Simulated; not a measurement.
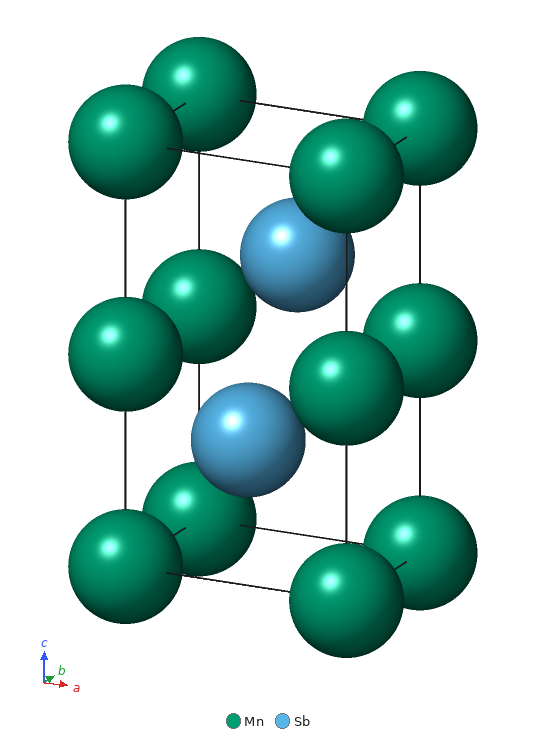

An orthographic spheres-only view of the structure, slightly off an axis. The wireframe shows the conventional unit cell. Cell: a = 4.09 Å, b = 4.09 Å, c = 5.74 Å, α = 90.00°, β = 90.00°, γ = 120.00°.

Note that this is a structure as deposited in the Crystallography Open Database, scaled to 97.9 % of the listed volume, and that it hasn't been relaxed. The program was used for an electronic-structure calculation on it.

### Notes on the structure:

It has the composition MnSb. The lattice is primitive hexagonal and the space group P6_3/mmc (No. 194). Type of structure: nickel arsenide (NiAs) type. Counting shared atoms by their share gives 2 Mn, 2 Sb, or 4 atoms. About every Mn there are six Sb and two Mn in a distorted cubic arrangement (about 2.8 Å to Sb, 2.9 Å to Mn). Each Sb atom is coordinated by six Mn in a distorted trigonal prismatic arrangement at about 2.8 Å.

Setup: DFT, PAW plane waves, LDA; an energy cutoff of 420 eV, Brillouin-zone sampling on a 7×7×4 mesh, Fermi-Dirac smearing of 0.1 eV, spinor wavefunctions.

### Which atoms carry magnetic moments in this run, and how do they order?

The state reached is ferromagnetic. Sizes: Mn 2.9 μB; net moment 6.3 μB in the run's cell of 4 atoms.

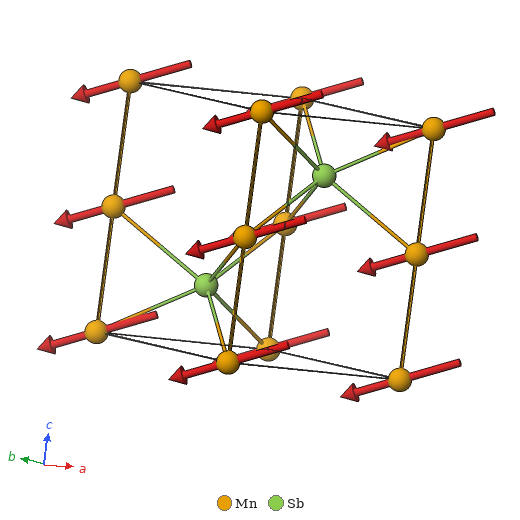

Site moments above 0.25 μB as arrows, small induced ones on non-metal atoms left out (red along the largest or up, blue against, purple across). The run's cell of 4 atoms is drawn.

### Does it come out as a metal, or with a gap?

No gap: in this calculation bands cross the Fermi level.

### How charged are the atoms, by the Bader scheme?

Mn +0.36 e; Sb -0.36 e.

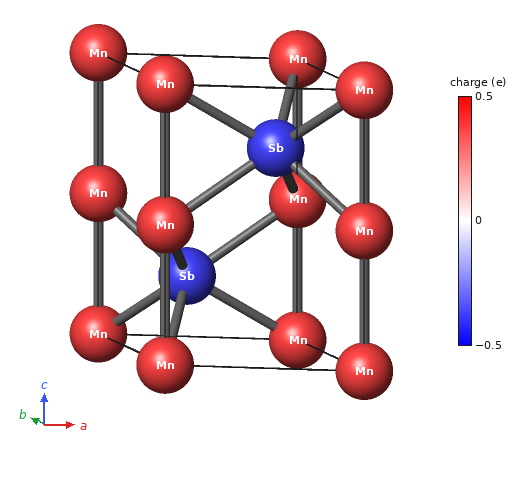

The atoms coloured by those charges. The run's cell of 4 atoms is drawn.

### Can this geometry be taken as optimised?

No. All forces vanish to within 0.01 eV/Å. The pressure is -9.4 GPa, so the cell would contract.

Timing: the run behind this (4 atoms in its input) needed 28 s (wall time) on 2 threads (processor not recorded). The program was a development build.
